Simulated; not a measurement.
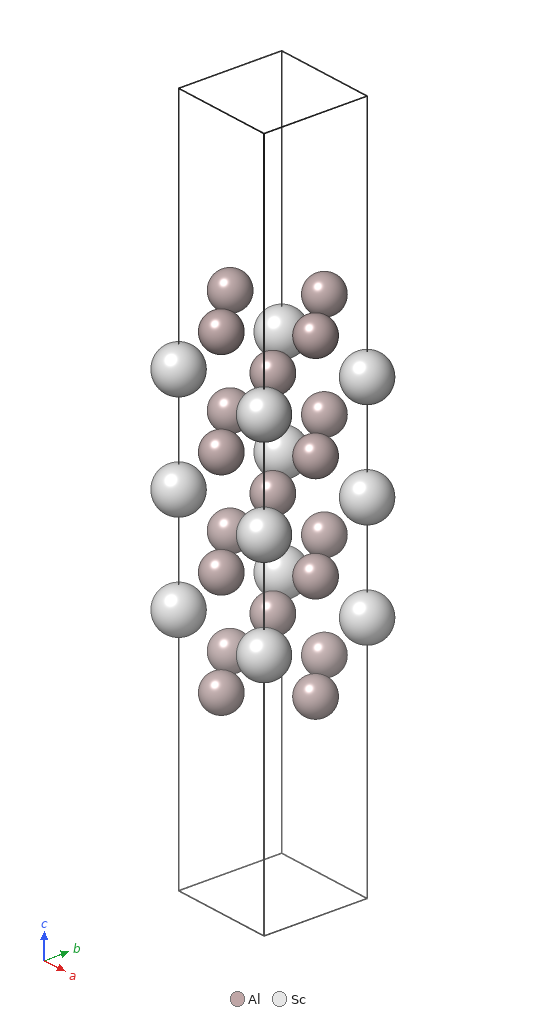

The figure gives a spheres-only picture of the atoms, viewed from a general direction. The simulation cell is drawn as a box.

State composition, symmetry and coordination.

- Its composition is Sc3Al11.
- Counting shared atoms by their share gives 3 Sc, 11 Al, or 14 atoms.
- The Sc atoms are each bonded to twelve Al in a cuboctahedral arrangement.

The starting point was a structure based on an entry of the Materials Project, from which, or from its relaxed cell, a slab was cut. Earlier steps of the study may have refined or changed the cell and positions. A calculation with the program used it as input.

Cost: the r2SCAN single point behind this (14 atoms in its input) took 87 s (wall time) on one thread of Intel Xeon at 2.7 GHz, with a peak memory of 1.5 GiB. The host was shared, and the program was a development build.
